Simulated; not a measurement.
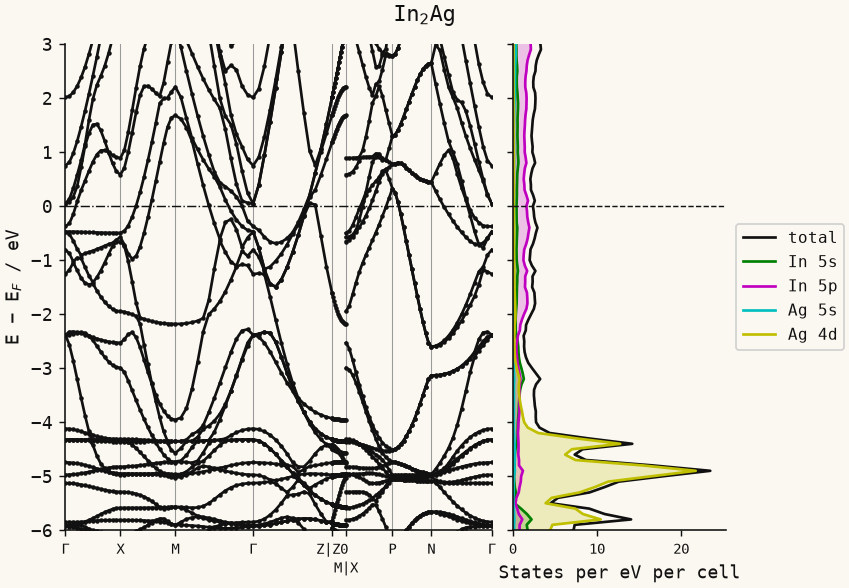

Band structure and density of states. Energies are counted from the Fermi level. The partial curves are projected on Löwdin-orthogonalised atomic shells.

What lattice type does the k path imply?

Answer. A body-centred tetragonal lattice: the path Γ–X–M–Γ–Z|Z0–M|X–P–N–Γ runs through the special points of its Brillouin zone.

System: In2Ag, space group I4/mcm (No. 140), 6 atoms in the cell.

Level of theory: DFT PBE, scalar-relativistic, plane waves, PAW, no spin polarisation, 8×8×8 k mesh, 420 eV cutoff.

Metal, semiconductor or insulator?

Answer. A metal: 5 bands cross the Fermi level along this path.

Which states dominate at the Fermi level?

Answer. By projected weight, the states within 0.3 eV of the Fermi level are In 5p (70 %) and In 5s (20 %).

Which levels at P lie nearest to the Fermi level?

Answer. At P the nearest levels lie 4.51 eV below and 0.33 eV above the Fermi level.

Run time: the PBE single point behind this (6 atoms in its input) took 1.8 min on one thread (processor not recorded). The program was a development build.
